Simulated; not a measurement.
# Energy of Al3GaN4 along a strain of the cell

System: Al3GaN4 (Pm, 8 atoms in the cell).
Method: DFT r2SCAN, scalar-relativistic, plane waves, PAW, no spin polarisation.

The 5 runs differ only in the geometry, by a strain of the cell at fixed fractional positions. Against run 3, the strain is εxx = η and εyy = η. The structure derives from a Materials Project entry.

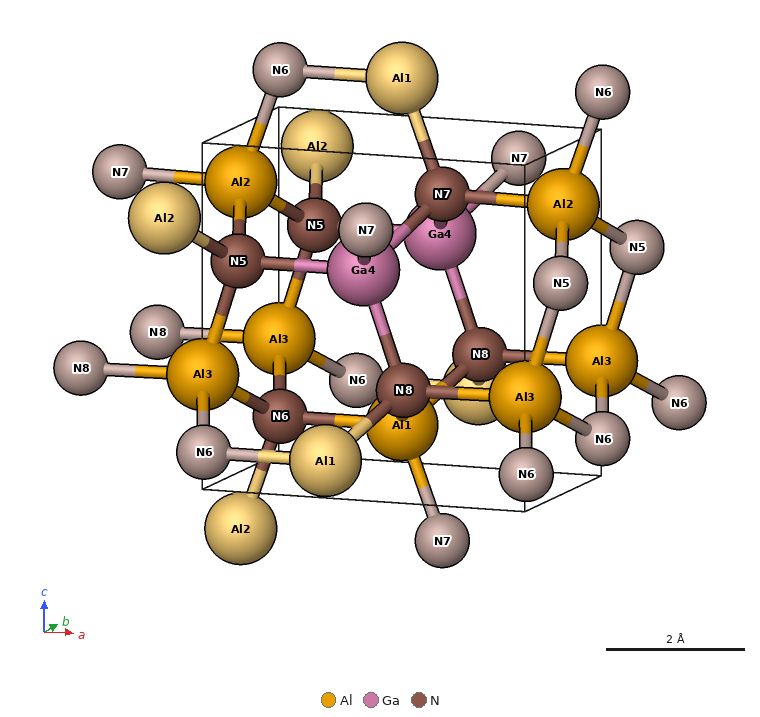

Figure 1. The structure of run 3 (ball-and-stick view of the cell of the calculation, seen slightly off an axis; neighbours outside the cell are drawn fainter; atoms are numbered from 1 in the order of the input). An atom can appear more than once, as a periodic image.

### Input of run 3
```yaml
crystal:
  lattice:
    - [5.0380821997, 0.0, 5.79149e-05]
    - [0.0, 3.1249488257, 0.0]
    - [-0.0032907421, 0.0, 5.1398733296]
  atoms:
    - { symbol: Al, position: [0.5002216619, 0.5, 0.1672550744] }
    - { symbol: Al, position: [0.0006683707, 0.5, 0.8349019373] }
    - { symbol: Al, position: [0.0010043252, 0.0, 0.3316444639] }
    - { symbol: Ga, position: [0.4994946877, 0.0, 0.6662044643] }
    - { symbol: "N", position: [0.1107069788, 0.0, 0.6663170124] }
    - { symbol: "N", position: [0.1226755896, 0.5, 0.1671322917] }
    - { symbol: "N", position: [0.6254135998, 0.5, 0.8406810066] }
    - { symbol: "N", position: [0.6234137862, 0.0, 0.3258647496] }
basis:
  ecutwfc: 500
kpoints:
  mp_grid: { grid: [6, 8, 4] }
hamiltonian:
  xc: r2scan
scf:
  occupations: { method: gaussian, width: 0.05 }
output:
  forces: true
  stress: true
  eigenvalues: true
```

Command:
```bash
dft run input.yaml --threads 2 --pin off --max-ram 5120MiB --backend cpu --events-out ev --progress --plain --runs-dir out
```

Lattice vectors (Å) and fractional positions of run 3:
```
   5.038082    0.000000    0.000058
   0.000000    3.124949    0.000000
  -0.003291    0.000000    5.139873
Al  0.500222  0.500000  0.167255
Al  0.000668  0.500000  0.834902
Al  0.001004  0.000000  0.331644
Ga  0.499495  0.000000  0.666204
N   0.110707  0.000000  0.666317
N   0.122676  0.500000  0.167132
N   0.625414  0.500000  0.840681
N   0.623414  0.000000  0.325865
```

Run 4 differs from it as follows:
```diff
-    - [5.0380821997, 0.0, 5.79149e-05]
-    - [0.0, 3.1249488257, 0.0]
-    - [-0.0032907421, 0.0, 5.1398733296]
+    - [5.1640342547, 0.0, 5.79149e-05]
+    - [0.0, 3.2030725463, 0.0]
+    - [-0.0033730107, 0.0, 5.1398733296]
```

### Results, with one run withheld

```csv
run,strain parameter η (%),"free energy per atom, from the lowest run given (meV)",pressure (GPa),gap on the mesh (eV)
1,−5.0000,137.49,43.22,5.45
2,−2.5000,40.60,26.14,5.00
3,0.0000,0.00,12.52,4.44
4,2.5000,?,?,?
5,5.0000,49.87,−6.76,3.39
```

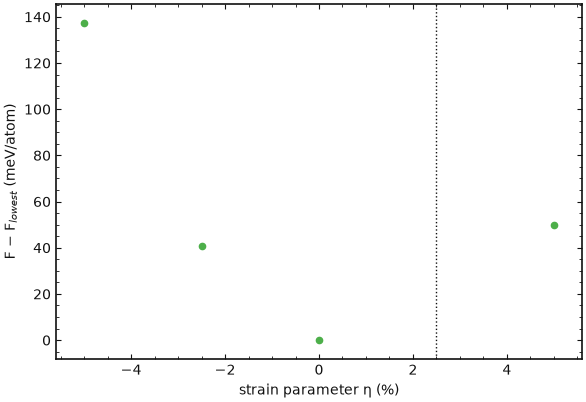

Figure 2. Free energy per atom of the runs given; the dotted line marks run 4.

Estimate the energy of run 4 from the others.

A quadratic polynomial in the coordinate, fitted to the 4 runs given, misses them by at most 2.75 meV per atom. With x = η + 0.6250, it reads F = 4.8191 − 13.394 x + 3.8159 x² (meV per atom). At run 4 it gives 0.23 meV per atom, and the run itself gives 5.88. The fit has its minimum at η = 1.1300 %. The fit misses that run by 5.65 meV per atom. The gap on the mesh goes, without turning, from 5.45 eV in run 1 to 3.39 eV in run 5; run 4 has 3.90 eV. These are gaps of this functional on this mesh, which can miss the band edges; they aren't the measured gap.

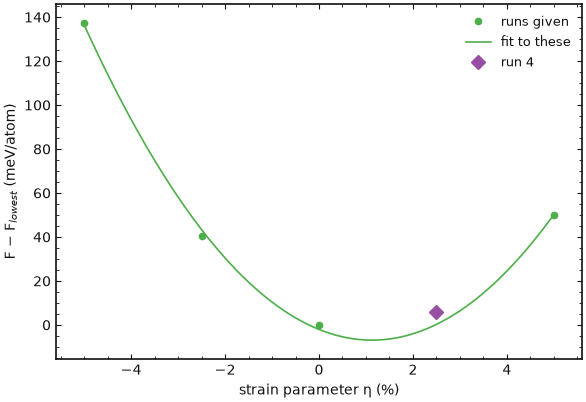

Figure 3. The fit and the withheld run.

### Output, shortened to warnings, some set-up lines, iterations and results (run 4)
```
Basis set: ecut = 500 eV, 2151 PW (Γ), exchange–correlation on 160×96×160 points (64 copies of the dense FFT grid, shifted against one another)
Symmetry: 2 space group operations
k-points: 70 of 192 (time reversal used)
Initial density: superposition of atomic densities (neutral atoms: chi_scale 0, normalization atom), corrected by the library's trained network
[...]
SCF iter   1: F=—  HF=-6961.177388 eV  |F-HF|=—  |Δ(HF+E_count)|=         —  Δρ=8.39e-3  dr2=4.54e-2  dr2_τ=5.72e-1  ethr=1.77e-3  ⟨swp⟩=6.6  Hψ=10569  notcnv=0  defer=19
SCF iter   2: F=—  HF=-6961.421364 eV  |F-HF|=—  |Δ(HF+E_count)|=   2.44e-1  Δρ=5.17e-3  dr2=1.85e-2  dr2_τ=3.52e-4  ethr=1.08e-4  ⟨swp⟩=2.5  Hψ=4437  notcnv=0  defer=228
SCF iter   3: F=—  HF=-6961.418847 eV  |F-HF|=—  |Δ(HF+E_count)|=   2.52e-3  Δρ=2.59e-3  dr2=2.85e-3  dr2_τ=2.94e-4  ethr=4.40e-5  ⟨swp⟩=2.0  Hψ=3324  notcnv=0  defer=158
SCF iter   4: F=—  HF=-6961.418101 eV  |F-HF|=—  |Δ(HF+E_count)|=   7.46e-4  Δρ=3.58e-4  dr2=8.99e-5  dr2_τ=3.57e-5  ethr=6.79e-6  ⟨swp⟩=2.6  Hψ=3466  notcnv=0  defer=158
SCF iter   5: F=—  HF=-6961.418115 eV  |F-HF|=—  |Δ(HF+E_count)|=   1.33e-5  Δρ=1.36e-4  dr2=1.38e-5  dr2_τ=1.17e-6  ethr=2.14e-7  ⟨swp⟩=2.9  Hψ=3374  notcnv=0  defer=158
SCF iter   6: F=—  HF=-6961.418118 eV  |F-HF|=—  |Δ(HF+E_count)|=   3.38e-6  Δρ=6.70e-5  dr2=3.85e-6  dr2_τ=6.93e-7  ethr=3.28e-8  ⟨swp⟩=2.0  Hψ=3212  notcnv=0  defer=158
SCF iter   7: F=—  HF=-6961.418117 eV  |F-HF|=—  |Δ(HF+E_count)|=   7.64e-7  Δρ=1.28e-5  dr2=1.18e-7  dr2_τ=8.90e-9  ethr=9.16e-9  ⟨swp⟩=2.0  Hψ=2693  notcnv=0  defer=158
SCF iter   8: F=-6961.418117 eV  HF=-6961.418117 eV  |F-HF|=2.78e-9  |Δ(HF+E_count)|=   3.27e-8  Δρ=4.20e-6  dr2=1.29e-8  dr2_τ=1.47e-9  ethr=2.38e-10  ⟨swp⟩=9.6  Hψ=8189  …
SCF 1 converged in 8 iterations: F = -6961.418117 eV  dr2 = 1.29e-8
SCF converged after 8 iterations
Free energy (F): -6961.418117 eV
Harris-Foulkes:  -6961.418117 eV  (|F-HF|=2.78e-9)
Internal energy: -6961.418117 eV  (E = F + TS)
E sigma→0 (E₀):  -6961.418117 eV
Fermi energy:    9.677211 eV
--- Per-component energies (eV) ---
  E_band       = 7.742207
  E_kinetic    = 729.817656
  E_local      = -3158.466721  (includes V_loc(G=0)·N_el)
  E_nonlocal   = 639.612477
  E_hartree    = 1397.086195
  E_xc         = -418.667385
  E_vxc        = -501.581889  (∫ρ·V_xc dr)
  E_paw        = -3944.756524  (= ΣΔE_a)
  E_vpaw       = -522.869662  (= ΣTr[D̂ρ^β])
  E_aug_tail   = 0.000026  (compensation charges beyond the density's cutoff)
  E_vtau       = 27.060740  (kinetic-family band-sum trace: ∫τ·v_τ [+ j·A + Jᵃ·Aᵃ] dr)
  E_ewald      = -2205.092190
  E_core_change = -0.951652  (= ΣΔE_core)
  E_smearing   = -0.000000  (= −TS)
  E_closure    = 0.000000  (closes the sum)
  Σ components = -6961.418117   (vs F -6961.418117, Δ=0.00e0)
--- Forces (eV/Å), atoms counted from 1 ---
  atom   1  Al    -0.46248783    -0.00000000     0.86720963
  atom   2  Al    -0.44680705     0.00000000    -0.80169014
  atom   3  Al    -0.40151863     0.00000000    -0.87608160
  atom   4  Ga    -0.42654739    -0.00000000     0.88232101
  atom   5  N      0.36418948    -0.00000000     1.00595603
  atom   6  N      0.44349625    -0.00000000     0.89777274
  atom   7  N      0.53565638     0.00000000    -1.02235608
  atom   8  N      0.39426541     0.00000000    -0.95315824
  max |Σ_I F_I| component: 2.47e-4 eV/Å
--- Stress (GPa, compression-positive) ---
       -9.233748       0.000000      -0.189425
        0.000000      -6.973574      -0.000000
       -0.189346      -0.000000      21.400732
  P = ⅓ Tr σ = 1.7311 GPa (17.311 kbar)
```

Run times: 5 timed runs behind this (r2SCAN single point; inputs of 8 atoms) took 16 to 18 s of wall time each (median 17 s), on 2 threads of Arm Neoverse V2. The hosts were shared, so the times are rough. The program was a development build.
